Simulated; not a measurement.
Mo2N

The calculation's input:

```
crystal:
  lattice:
    - [-2.1, 2.1, 4.0]
    - [2.1, -2.1, 4.0]
    - [2.1, 2.1, -4.0]
  atoms:
    - { symbol: Mo, position: [0.743751, 0.756138, 0.013298] }
    - { symbol: Mo, position: [0.4902, 0.986579, 0.497961] }
    - { symbol: Mo, position: [0.024282, 0.513162, 0.511499] }
    - { symbol: Mo, position: [0.265166, 0.252463, 0.008064] }
    - { symbol: "N", position: [0.737452, 0.238272, 0.47693] }
    - { symbol: "N", position: [0.005893, -0.011748, -0.004342] }
hamiltonian:
  xc: pbe
  pseudopotentials: { kind: paw }
kpoints:
  mp_grid: { grid: [9, 9, 9] }
scf:
  occupations: { method: fermi_dirac, width: 0.05 }
output:
  forces: true
  stress: true
  eigenvalues: true
  write_density: true
  write_potential: true
  elf: true
  volumetric_format: npy
```

Run with:

```sh
dft run input.yaml --threads 2 --pin off --max-ram 5632MiB --backend cpu --events-out ev --progress --plain --runs-dir out
```

Below, planes, directions and counts refer to the conventional cell (a = 4.20 Å, b = 4.20 Å, c = 4.98 Å, α = 114.93°, β = 114.93°, γ = 90.00°).

Space group P1; changed on purpose from its base cell (atoms moved at random by about 0.05 A); not relaxed (largest force 1.6 eV/Å); computed pressure about 12 GPa in this cell.

These are results of Kohn-Sham DFT of a periodic cell, PBE, built-in PAW, not measurements.

The density is the valence pseudo-density of a PAW calculation; it isn't the true density close to the nuclei.

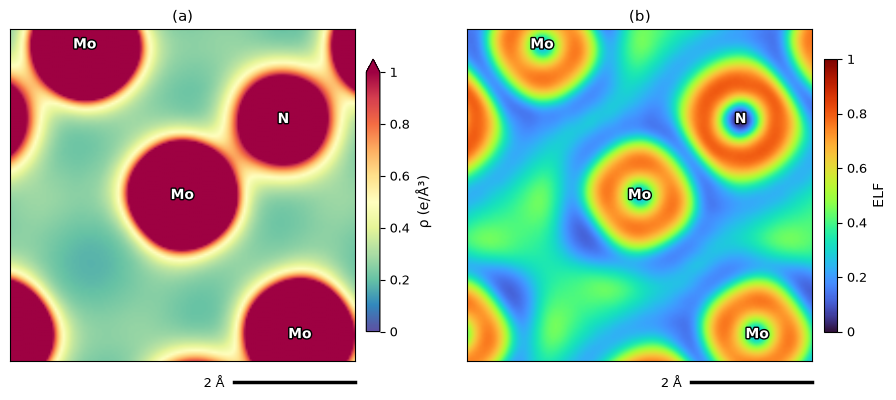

Figure 1. (a) valence charge density (pseudo); (b) ELF on the (11̄0) plane of the conventional cell.

**Read the bonding off the picture.**

- The plane passes through Mo and N nuclei.
- Between the atoms the lowest density in this plane is 0.18 e/Å³.
- The features right at Mo lie inside the PAW spheres, where the map follows smoothed inner orbitals and isn't to be read closely.

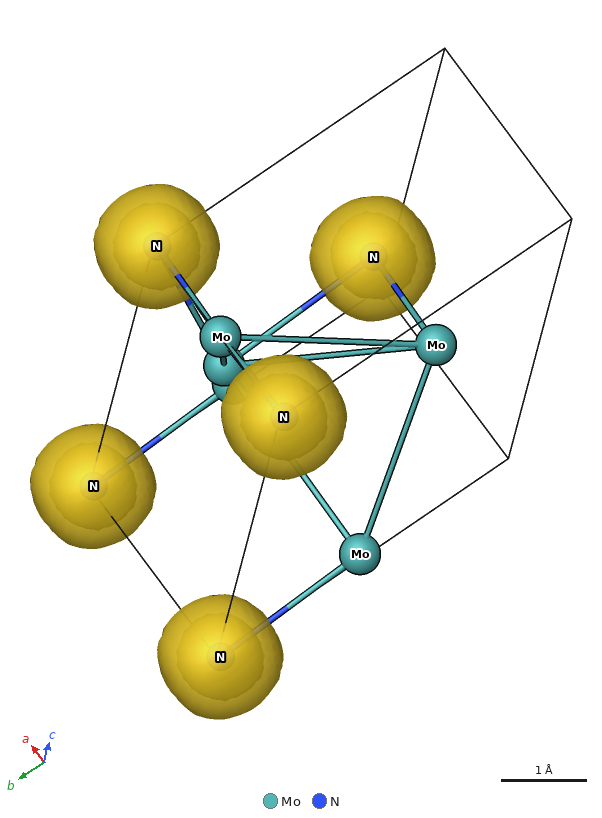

Figure 2. Isosurface of the ELF at 0.75 (yellow), seen at an oblique angle. Core shells and regions of very low density are left out. Sticks mark near contacts.

**Identify the bonds, lone pairs and shells in this picture.**

The surface consists of two regions wrapped around N (the valence shell of each), counted in one cell of 6 atoms. Any copies at cell faces, edges or corners count once. Profiles from the grid: Mo–N (2.00 Å): the ELF peaks at about 0.80 in the valence shell of N, 0.6 Å from its nucleus, and drops to about 0.25 between the two atoms. Mo–Mo (2.76 Å): the ELF is about 0.35 at the midpoint.

**Does the calculation make it a metal, or give it a gap?**

It has no gap at the Fermi level in this calculation; for some compounds with open d or f shells that is a failure of the functional, or of the magnetic order tried, and not a property.

Cost: the PBE single point behind this (6 atoms in its input) took 2.2 min (wall time) on 2 threads of AMD EPYC (Zen 3), with a peak memory of 0.93 GiB. The host was shared with other jobs. The program was a development build.
